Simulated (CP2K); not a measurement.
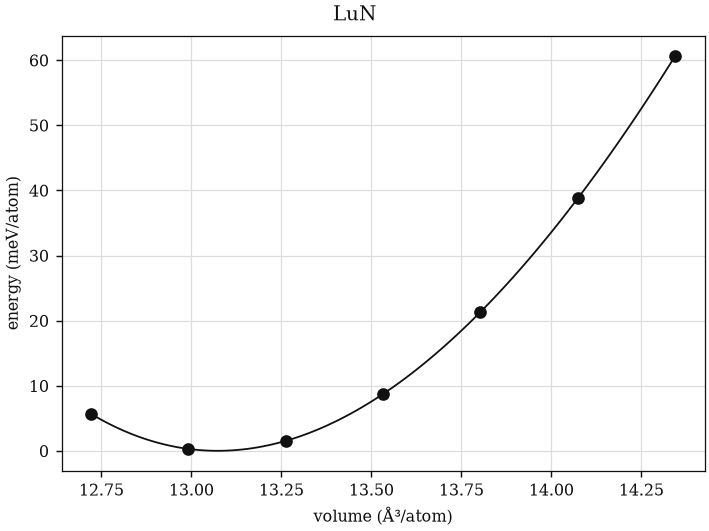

The picture above shows the energy against volume for LuN, space group Fm-3m (No. 225).

Cell as given: a = 3.370 Å, b = 3.370 Å, c = 3.370 Å, α = 60.00°, β = 60.00°, γ = 60.00°; 2 atoms.

How it was computed, with CP2K 2026.2: DFT in Gaussian orbitals with a plane-wave density, no spin polarisation; energies at scaled volumes of the given cell, shape and fractions fixed, counted from the fit's minimum, third-order Birch-Murnaghan fit. Level: PBEsol.

- k mesh: 10×10×10
- occupations: Fermi–Dirac
- smearing width: 0.05 eV
- potentials: GTH PBE with UZH DZVP basis
- density cutoff: 6123 eV
- program settings: ngrids 4, basis sets Lu DZVP-MOLOPT-SR-GTH-q25, basis sets N DZVP-MOLOPT-PBE-GTH-q5, cutoff ry 450 Ry, rel cutoff ry 60 Ry

Q: Give the fitted equation-of-state parameters.

A: A third-order Birch–Murnaghan fit gives V0 = 13.07 Å³/atom, B0 = 183 GPa and B′ = 4.0.

Timing: the PBEsol equation of state behind this (2 atoms in its input) took 15 min on 4 threads of Arm Neoverse V2. The host was shared with other jobs, which can slow a run.
